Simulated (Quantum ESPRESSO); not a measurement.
**A series of single points on SiTe2**

System: SiTe2 (P-3m1, 3 atoms in the cell).
Method: Kohn-Sham DFT of a periodic cell, PBEsol, GBRV 1.5 PBEsol, no spin polarisation (Quantum ESPRESSO 7.5).

The 7 runs differ only in the geometry, by an even scaling of the cell at fixed fractional positions. The structure derives from a Materials Project entry.

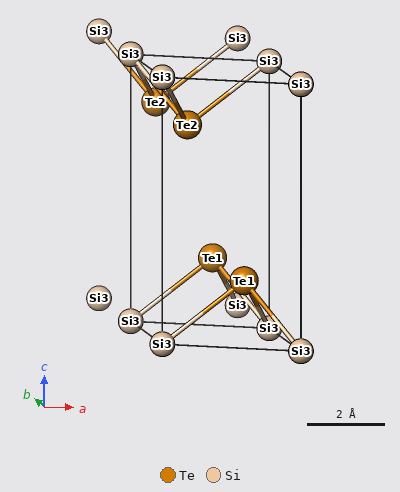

Figure 1. The structure of run 4 (ball-and-stick view of the cell of the calculation, repeated 1 × 2 × 1, seen slightly off an axis; atoms are numbered from 1 in the order of the input). An atom can appear more than once, as a periodic image.

**The input of run 4**
```
&CONTROL
  calculation = 'scf'
  prefix = 'pwscf'
  outdir = './tmp'
  pseudo_dir = './pseudo'
  tprnfor = .true.
  tstress = .true.
  disk_io = 'low'
/
&SYSTEM
  ibrav = 0
  celldm(1) = 8
  nat = 3
  ntyp = 2
  ecutwfc = 45
  ecutrho = 360
  nbnd = 14
  occupations = 'smearing'
  smearing = 'fd'
  degauss = 0.00367493
/
&ELECTRONS
  conv_thr = 6d-10
  electron_maxstep = 120
  mixing_beta = 0.5
/
ATOMIC_SPECIES
Te   127.6000 te_pbesol_v1.uspp.F.UPF
Si    28.0850 si_pbesol_v1.uspp.F.UPF
CELL_PARAMETERS alat
  0.8977310185502   0.0000000000000   0.0000000000000
 -0.4488655092633   0.7774578678198   0.0000000000000
  0.0000000000000   0.0000000000000   1.6721918135704
ATOMIC_POSITIONS crystal
Te     0.6666666667    0.3333333333    0.2265916000
Te     0.3333333333    0.6666666667    0.7734084000
Si     0.0000000000    0.0000000000    0.0000000000
K_POINTS automatic
8 8 4 0 0 0
```

**File pp_density.in of run 4**
```
&INPUTPP
  prefix = 'pwscf'
  outdir = './tmp'
  filplot = 'density.dat'
  plot_num = 0
/
&PLOT
  nfile = 1
  filepp(1) = 'density.dat'
  iflag = 3
  output_format = 6
  fileout = 'density.cube'
/
```

**File pp_potential.in of run 4**
```
&INPUTPP
  prefix = 'pwscf'
  outdir = './tmp'
  filplot = 'potential.dat'
  plot_num = 11
/
&PLOT
  nfile = 1
  filepp(1) = 'potential.dat'
  iflag = 3
  output_format = 6
  fileout = 'potential.cube'
/
```

Command:
```bash
OMP_NUM_THREADS=1 mpirun -n 2 pw.x -nk 2 -in pw.in > pw.out
OMP_NUM_THREADS=1 mpirun -n 1 pp.x -in pp_density.in > pp_density.out
OMP_NUM_THREADS=1 mpirun -n 1 pp.x -in pp_potential.in > pp_potential.out
```

Lattice vectors (Å) and fractional positions of run 4:
```
   3.800470    0.000000    0.000000
  -1.900235    3.291304    0.000000
   0.000000    0.000000    7.079086
Te  0.666667  0.333333  0.226592
Te  0.333333  0.666667  0.773408
Si  0.000000  0.000000  0.000000
```

Run 6 has the same physical settings and fractional positions; its lattice vectors (Å) are:
```
   3.850482    0.000000    0.000000
  -1.925241    3.334615    0.000000
   0.000000    0.000000    7.172243
```

**Results, with one run withheld**

| run | volume per atom (Å³) | free energy per atom, from the lowest run given (meV) | pressure (GPa) |
| --- | --- | --- | --- |
| 1 | 27.745 | 6.90 | 2.29 |
| 2 | 28.336 | 1.04 | 0.91 |
| 3 | 28.926 | 0.00 | −0.32 |
| 4 | 29.516 | 3.25 | −1.42 |
| 5 | 30.107 | 10.33 | −2.40 |
| 6 | 30.697 | ? | ? |
| 7 | 31.287 | 34.31 | −4.05 |

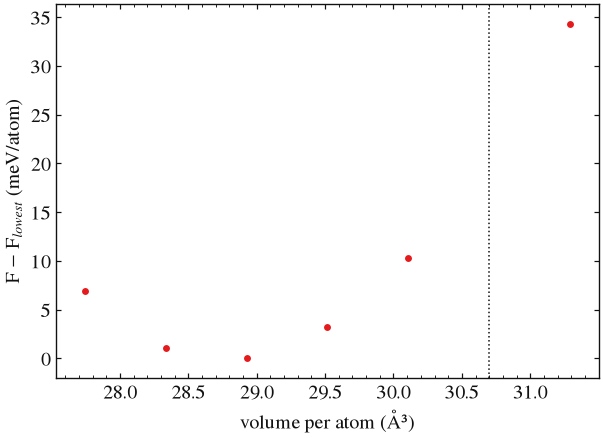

Figure 2. Free energy per atom of the runs given; the dotted line marks run 6.

What should run 6 give?

A cubic polynomial in V^(−2/3) (the Birch–Murnaghan form), fitted to the 6 runs given, misses them by under 0.01 meV per atom. With x = V^(−2/3) − 0.10526 Å⁻², it reads F = 1.4813 − 2605.7 x + 1.0294e+06 x² + 3.0725e+06 x³ (meV per atom). At run 6 it gives 20.80 meV per atom, and the run itself gives 20.80. The slope of the fit gives a pressure −dF/dV of −3.27 GPa there, and the run prints −3.27 GPa. The fit has its minimum at 28.765 Å³ per atom, where V d²F/dV² gives 58.5 GPa. Cell shape and fractional positions are held, so this is the stiffness under even scaling; the relaxed bulk modulus wasn't computed and can be far lower in a crystal of layers, chains or molecules like this one.

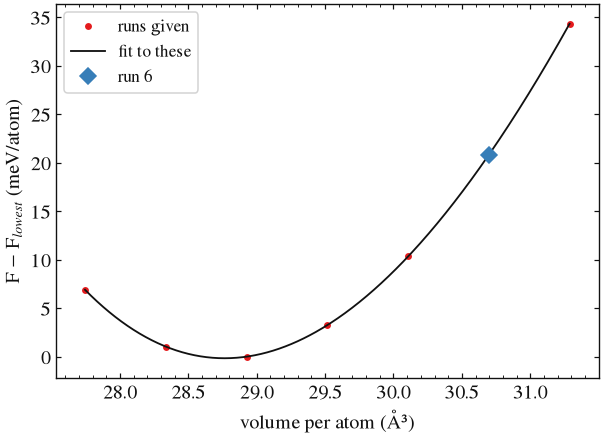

Figure 3. The fit and the withheld run.

**Some lines of the output (run 6)**
```
[...]
     number of k points=    35  Fermi-Dirac smearing, width (Ry)=  0.0037
     total energy              =     -62.41561590 Ry
     total energy              =     -62.41782110 Ry
     total energy              =     -62.42045350 Ry
     total energy              =     -62.42063735 Ry
     total energy              =     -62.42067624 Ry
     total energy              =     -62.42067687 Ry
     total energy              =     -62.42067695 Ry
     total energy              =     -62.42067697 Ry
     the Fermi energy is     5.1052 ev
!    total energy              =     -62.42067697 Ry
     The total energy is F=E-TS. E is the sum of the following terms:
     Computing stress (Cartesian axis) and pressure
          total   stress  (Ry/bohr**3)                   (kbar)     P=      -32.71
```

Run times: 7 timed runs behind this (PBEsol single point; inputs of 3 atoms) took 15 to 18 s of wall time each (median 15 s), on 2 MPI ranks of Arm Neoverse V2. The hosts were shared with other jobs, which can slow a run.
